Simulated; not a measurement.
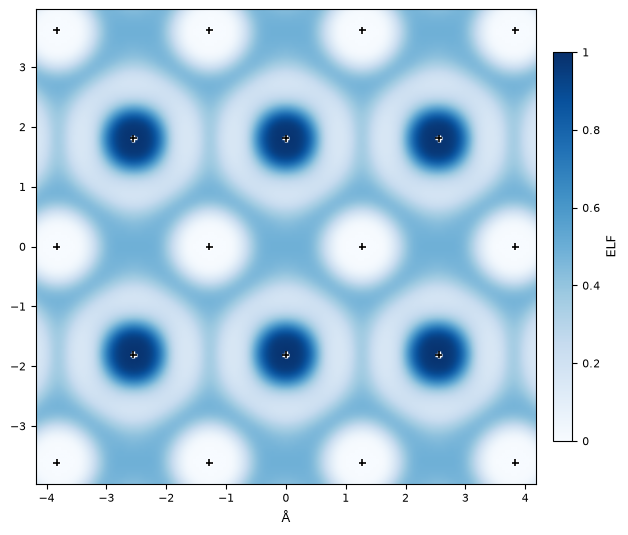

The ELF on a plane through atoms (crosses mark nuclei in the plane).

These are results of DFT LDA, scalar-relativistic, plane waves, PAW, not measurements.

Candidates:
A. C, a = 4.82 Å, b = 4.82 Å, c = 4.82 Å, α = 90.00°, β = 90.00°, γ = 90.00°. Space group Im-3m; a structure from a database of computed crystals, not necessarily the ambient phase.
B. N, a = 4.83 Å, b = 4.83 Å, c = 4.83 Å, α = 90.00°, β = 90.00°, γ = 90.00°. Space group Fm-3m; spin-polarised.
C. BeCo, a = 2.55 Å, b = 2.55 Å, c = 2.55 Å, α = 90.00°, β = 90.00°, γ = 90.00°. Space group Pm-3m; changed on purpose from its base cell (volume × 1.02, shape and atoms relaxed); computed pressure about −4 GPa in this cell; spin-polarised.

Q: Which system is this?

A: Candidate C: BeCo on the (110) plane of the conventional cell, which holds Be and Co. Be–Co (2.21 Å): the ELF is about 0.30 at the midpoint: no localised pair shows between them.

Time and hardware: 3 timed runs behind this (inputs of 2 to 8 atoms) took 3.5 to 24 s of wall time each, on 1 to 2 threads of Arm Neoverse V1 or Intel Xeon at 2.5 GHz (Skylake/Cascade Lake). The hosts were shared with other jobs. The program was a development build.
